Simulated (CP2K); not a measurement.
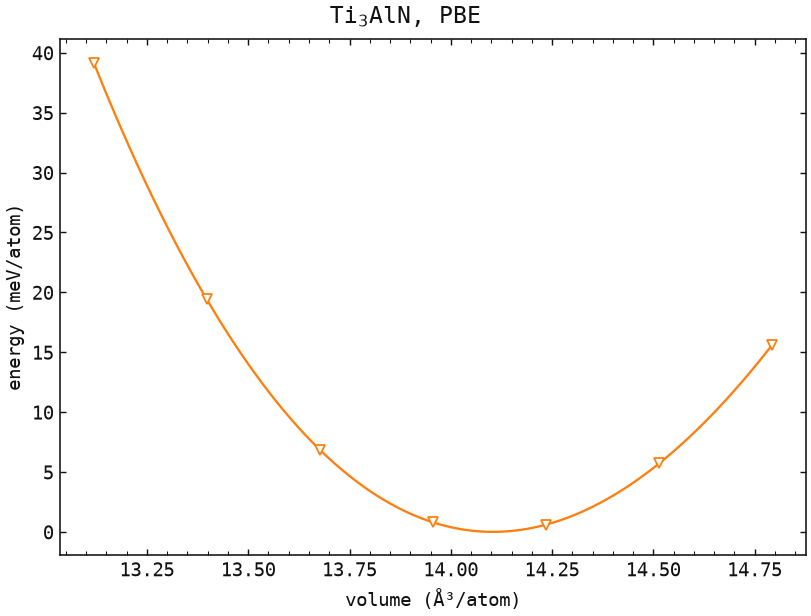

The figure shows the energy against volume for Ti₃AlN, space group Pm-3m (No. 221).

Structure:
```
Ti Al N
1.0
     4.11701    0.00000    0.00000
     0.00000    4.11701    0.00000
     0.00000    0.00000    4.11701
Ti Al N
3 1 1
Direct
  0.00000 0.50000 0.50000
  0.50000 0.50000 0.00000
  0.50000 0.00000 0.50000
  0.00000 0.00000 0.00000
  0.50000 0.50000 0.50000
```

Computed with CP2K 2026.2: DFT in Gaussian orbitals with a plane-wave density, no spin polarisation; energies at scaled volumes of the given cell, shape and fractions fixed, counted from the fit's minimum, third-order Birch-Murnaghan fit. Level: PBE.

- k mesh: 7×7×7
- occupations: Fermi–Dirac
- smearing width: 0.05 eV
- potentials: GTH PBE with UZH TZVP basis
- density cutoff: 6123 eV
- program settings: ngrids 4, basis sets Ti TZVP-MOLOPT-PBE-GTH-q12, basis sets Al TZVP-MOLOPT-PBE-GTH-q3, basis sets N TZVP-MOLOPT-PBE-GTH-q5, cutoff ry 450 Ry

From this curve and the settings, what does the calculation give for the pressure at the same points?

The pressure falls from 13.54 GPa at volume 13.12 Å³/atom to −6.96 GPa at 14.79 Å³/atom, and changes sign near 14.11 Å³/atom.

```tsv
volume (Å³/atom)	pressure (GPa)
13.12	13.54
13.40	9.20
13.68	5.28
13.96	1.74
14.24	-1.46
14.51	-4.35
14.79	-6.96
```

The PBE equation of state behind this (5 atoms in its input) took 18 min on one thread of Arm Neoverse V1. The host was shared with other jobs, which can slow a run.
